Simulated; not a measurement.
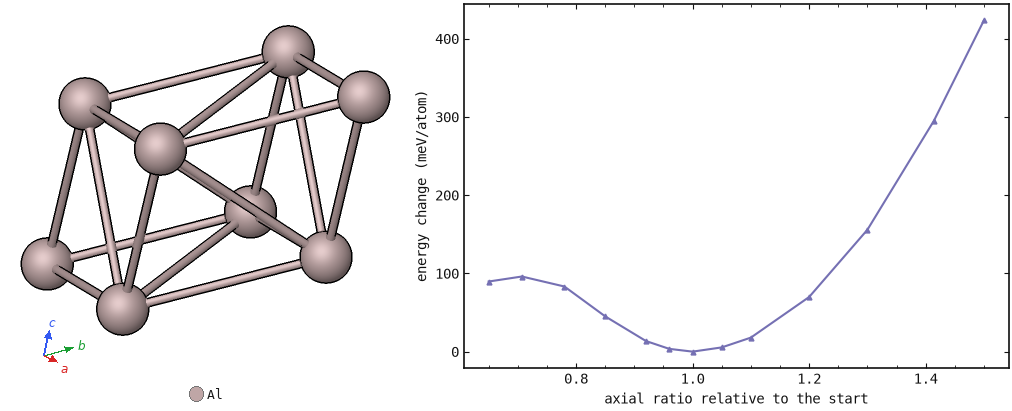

The picture above shows the energy change against relative axial ratio for Al, space group Fm-3m (No. 225). The cell is drawn beside the plot.

Starting cell:
```
CELL_PARAMETERS angstrom
0.00000 2.02398 2.02398
2.02398 0.00000 2.02398
2.02398 2.02398 0.00000
ATOMIC_POSITIONS crystal
Al 0.00000 0.00000 0.00000
```

Calculation: deformation of a crystal at fixed volume, lengths along the axis scaled against those across it, fractional coordinates fixed, by plane-wave density functional theory with PAW datasets, free energies less that of the undisturbed cell, pressure positive in compression; scalar-relativistic. Level: PBEsol, no spin polarisation.

- wave cutoff: 420 eV
- k mesh: 22×22×22
- occupations: Gaussian
- smearing width: 0.15 eV
- k shift: (0, 0, 0) (mesh steps)
- start: as given
- path: tetragonal
- axis direction: (0, 0, 1) (Cartesian unit vector)

From this curve and the settings, what does the calculation give for the pressure at the same points?

The pressure goes from −0.1 GPa at relative axial ratio 0.650 to 10.8 GPa at 1.500, not monotonically, with a low of −1.9 GPa at 1.000, and changes sign near 1.17.

| axial ratio relative to the start | pressure (GPa) |
| --- | --- |
| 0.650 | −0.1 |
| 0.707 | 0.0 |
| 0.780 | −0.2 |
| 0.850 | −0.7 |
| 0.920 | −1.5 |
| 0.960 | −1.8 |
| 1.000 | −1.9 |
| 1.050 | −1.7 |
| 1.100 | −1.3 |
| 1.200 | 0.7 |
| 1.300 | 3.5 |
| 1.414 | 7.4 |
| 1.500 | 10.8 |

Limits of the calculation: reference crystal is not relaxed.

Cost: 13 of the runs behind this (PBEsol single point) needed 4.5 to 12 s of wall time each (median 8.4 s), on one thread of Arm Neoverse N1. Launch command: `dft run input.yaml --threads 1 --pin off --max-ram 2560MiB --backend cpu --events-out ev --progress --plain --runs-dir out`. The hosts were shared, and the program was a development build.
